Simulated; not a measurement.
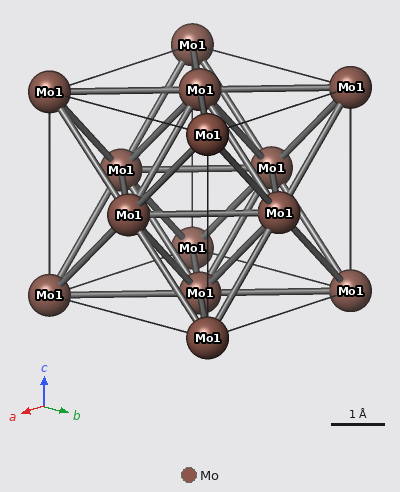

Fig. 1: The structure as given in the input (ball-and-stick view of the cell 4 times as large as that of the calculation, set on its symmetry axes, seen at an oblique angle; atoms are numbered from 1 in the order of the input). Near neighbours in the crystal (not all of them lie inside the picture): Mo has 12 Mo at 2.85 Å.

# Two runs on Mo

System: Mo (Fm-3m, 1 atom in the cell).
Method of the first run: DFT PBEsol, scalar-relativistic, plane waves, PAW, no spin polarisation.

The structure derives from an entry of the Crystallography Open Database. Text and figures count atoms from 1; the logs count them from 0 in places.

### Input, the first run
```yaml
crystal:
  lattice:
    - [0.0, 2.015, 2.015]
    - [2.015, 0.0, 2.015]
    - [2.015, 2.015, 0.0]
  atoms:
    - { symbol: Mo, position: [0.0, 0.0, 0.0] }
basis:
  ecutwfc: 420
kpoints:
  mp_grid: { grid: [22, 22, 22] }
hamiltonian:
  xc: pbesol
scf:
  occupations: { method: gaussian, width: 0.15 }
output:
  forces: true
  stress: true
  eigenvalues: true
```

Hardware: 1 thread of an x86-64 CPU, shared host.

### Output, shortened to warnings, some set-up lines, iterations and results (the first run)
```
Basis set: ecut = 420 eV, 331 PW (Γ), exchange–correlation on 40×40×40 points (8 copies of the dense FFT grid, shifted against one another)
Symmetry: 48 space group operations
k-points: 328 of 10648
Initial density: superposition of atomic densities (neutral atoms: chi_scale 0, normalization atom), corrected by the library's trained network
[...]
SCF iter   1: F=—  HF=-4897.009708 eV  |F-HF|=—  |Δ(HF+E_count)|=         —  Δρ=3.07e-3  dr2=4.63e-4  ethr=1.77e-3  ⟨swp⟩=4.9  Hψ=20407  notcnv=0
SCF iter   2: F=—  HF=-4897.009778 eV  |F-HF|=—  |Δ(HF+E_count)|=   6.95e-5  Δρ=1.51e-3  dr2=9.89e-5  ethr=3.31e-6  ⟨swp⟩=2.4  Hψ=7679  notcnv=0
SCF iter   3: F=—  HF=-4897.009842 eV  |F-HF|=—  |Δ(HF+E_count)|=   6.44e-5  Δρ=2.02e-4  dr2=3.49e-6  ethr=7.07e-7  ⟨swp⟩=2.0  Hψ=5627  notcnv=0
SCF iter   4: F=—  HF=-4897.009841 eV  |F-HF|=—  |Δ(HF+E_count)|=   1.17e-6  Δρ=5.15e-5  dr2=1.66e-7  ethr=2.49e-8  ⟨swp⟩=2.1  Hψ=5433  notcnv=0
SCF iter   5: F=-4897.009841 eV  HF=-4897.009841 eV  |F-HF|=1.29e-8  |Δ(HF+E_count)|=   4.48e-9  Δρ=1.84e-5  dr2=2.15e-8  ethr=1.18e-9  ⟨swp⟩=1.0  Hψ=3588  notcnv=0
SCF iter   6: F=-4897.009841 eV  HF=-4897.009841 eV  |F-HF|=1.78e-10  |Δ(HF+E_count)|=   7.43e-9  Δρ=1.87e-6  dr2=2.31e-10  ethr=1.54e-10  ⟨swp⟩=2.2  Hψ=12089  notcnv=0
SCF 1 converged in 6 iterations: F = -4897.009841 eV  dr2 = 2.31e-10
SCF converged after 6 iterations
Free energy (F): -4897.009841 eV
Harris-Foulkes:  -4897.009841 eV  (|F-HF|=1.78e-10)
Internal energy: -4896.994829 eV  (E = F + TS)
E sigma→0 (E₀):  -4897.002335 eV
Entropy (-TS):   -0.015012 eV (-15.012 meV/atom)
Fermi energy:    19.457419 eV
--- Per-component energies (eV) ---
  E_band       = -69.223912
  E_kinetic    = 439.594081
  E_local      = -820.460774  (includes V_loc(G=0)·N_el)
  E_nonlocal   = 144.905023
  E_hartree    = 269.684866
  E_xc         = -181.685168
  E_vxc        = -227.520295  (∫ρ·V_xc dr)
  E_paw        = -3143.783614  (= ΣΔE_a)
  E_vpaw       = -145.111350  (= ΣTr[D̂ρ^β])
  E_aug_tail   = 0.000034  (compensation charges beyond the density's cutoff)
  E_ewald      = -1605.458577
  E_core_change = 0.209299  (= ΣΔE_core)
  E_smearing   = -0.015012  (= −TS)
  E_closure    = -0.000000  (closes the sum)
  Σ components = -4897.009841   (vs F -4897.009841, Δ=0.00e0)
--- Forces (eV/Å), atoms counted from 1 ---
  atom   1  Mo    -0.00000000     0.00000000     0.00000000
  max |Σ_I F_I| component: 7.81e-32 eV/Å
--- Stress (GPa, compression-positive) ---
      -12.069747      -0.000000       0.000000
        0.000000     -12.069747       0.000000
        0.000000       0.000000     -12.069747
  P = ⅓ Tr σ = -12.0697 GPa (-120.697 kbar)
```

The input of the second run differs as follows (lines with − go, lines with + come):
```diff
-  mp_grid: { grid: [22, 22, 22] }
+  mp_grid: { grid: [20, 20, 20] }
```

How does the second run compare with the first run?

The free energy of the second run is 0.16 meV per atom higher, which measures how much it depends on this numerical setting. The number of SCF iterations is the same. The irreducible k-points go from 328 to 256.

### Output, shortened to warnings, some set-up lines, iterations and results (the second run)
```
Basis set: ecut = 420 eV, 331 PW (Γ), exchange–correlation on 40×40×40 points (8 copies of the dense FFT grid, shifted against one another)
Symmetry: 48 space group operations
k-points: 256 of 8000
Initial density: superposition of atomic densities (neutral atoms: chi_scale 0, normalization atom), corrected by the library's trained network
[...]
SCF iter   1: F=—  HF=-4897.009531 eV  |F-HF|=—  |Δ(HF+E_count)|=         —  Δρ=3.02e-3  dr2=4.08e-4  ethr=1.77e-3  ⟨swp⟩=4.9  Hψ=15875  notcnv=0
SCF iter   2: F=—  HF=-4897.009617 eV  |F-HF|=—  |Δ(HF+E_count)|=   8.57e-5  Δρ=1.49e-3  dr2=9.32e-5  ethr=2.91e-6  ⟨swp⟩=2.2  Hψ=6065  notcnv=0
SCF iter   3: F=—  HF=-4897.009682 eV  |F-HF|=—  |Δ(HF+E_count)|=   6.56e-5  Δρ=2.64e-4  dr2=7.53e-6  ethr=6.66e-7  ⟨swp⟩=2.5  Hψ=4623  notcnv=0
SCF iter   4: F=—  HF=-4897.009680 eV  |F-HF|=—  |Δ(HF+E_count)|=   2.93e-6  Δρ=6.28e-5  dr2=2.45e-7  ethr=5.38e-8  ⟨swp⟩=2.2  Hψ=4213  notcnv=0
SCF iter   5: F=-4897.009680 eV  HF=-4897.009680 eV  |F-HF|=1.07e-8  |Δ(HF+E_count)|=   1.72e-8  Δρ=1.83e-5  dr2=2.15e-8  ethr=1.75e-9  ⟨swp⟩=2.1  Hψ=4428  notcnv=0
SCF iter   6: F=-4897.009680 eV  HF=-4897.009680 eV  |F-HF|=2.82e-11  |Δ(HF+E_count)|=   7.16e-9  Δρ=7.23e-7  dr2=3.70e-11  ethr=1.54e-10  ⟨swp⟩=1.9  Hψ=9253  notcnv=0
SCF 1 converged in 6 iterations: F = -4897.009680 eV  dr2 = 3.70e-11
SCF converged after 6 iterations
Free energy (F): -4897.009680 eV
Harris-Foulkes:  -4897.009680 eV  (|F-HF|=2.82e-11)
Internal energy: -4896.994586 eV  (E = F + TS)
E sigma→0 (E₀):  -4897.002133 eV
Entropy (-TS):   -0.015093 eV (-15.093 meV/atom)
Fermi energy:    19.451264 eV
--- Per-component energies (eV) ---
  E_band       = -69.266622
  E_kinetic    = 439.570985
  E_local      = -820.382646  (includes V_loc(G=0)·N_el)
  E_nonlocal   = 144.889735
  E_hartree    = 269.639218
  E_xc         = -181.684866
  E_vxc        = -227.519641  (∫ρ·V_xc dr)
  E_paw        = -3143.777768  (= ΣΔE_a)
  E_vpaw       = -145.103368  (= ΣTr[D̂ρ^β])
  E_aug_tail   = 0.000034  (compensation charges beyond the density's cutoff)
  E_ewald      = -1605.458577
  E_core_change = 0.209299  (= ΣΔE_core)
  E_smearing   = -0.015093  (= −TS)
  E_closure    = -0.000000  (closes the sum)
  Σ components = -4897.009680   (vs F -4897.009680, Δ=0.00e0)
--- Forces (eV/Å), atoms counted from 1 ---
  atom   1  Mo    -0.00000000     0.00000000     0.00000000
  max |Σ_I F_I| component: 9.45e-32 eV/Å
--- Stress (GPa, compression-positive) ---
      -11.951554       0.000000       0.000000
        0.000000     -11.951554       0.000000
        0.000000      -0.000000     -11.951554
  P = ⅓ Tr σ = -11.9516 GPa (-119.516 kbar)
```

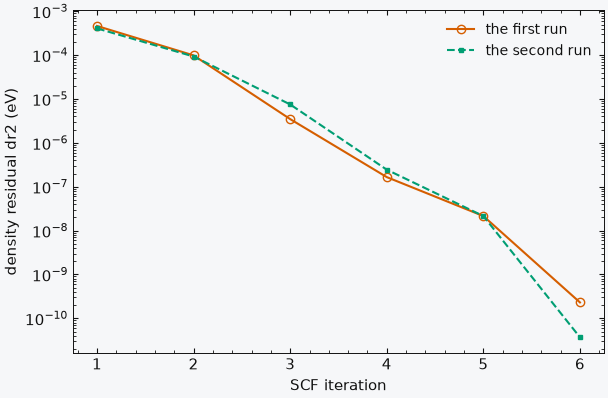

Fig. 2: Convergence of the two runs: density residual dr2 against the SCF iteration. The first run takes 6 iterations in all, and the second run takes 6.

### The two runs side by side

| quantity | the first run | the second run |
| --- | --- | --- |
| outcome | converged | converged |
| free energy per atom (eV) | −4897.0098 | −4897.0097 |
| energy per atom, smearing taken to zero (eV) | −4897.0023 | −4897.0021 |
| gap on the mesh (eV) | 0.00 | 0.00 |
| pressure (GPa) | −12.07 | −11.95 |
| largest force (eV/Å) | 0.000 | 0.000 |
| SCF iterations | 6 | 6 |
| irreducible k-points | 328 | 256 |
| plane waves at Γ | 331 | 331 |
| wall time (shared host) | 2.4 s | 2 s |

For the first run: The cell is under a tension of 12.1 GPa at this level, so it is not at its volume of zero pressure. For the second run: The cell is under a tension of 12.0 GPa at this level, so it is not at its volume of zero pressure.
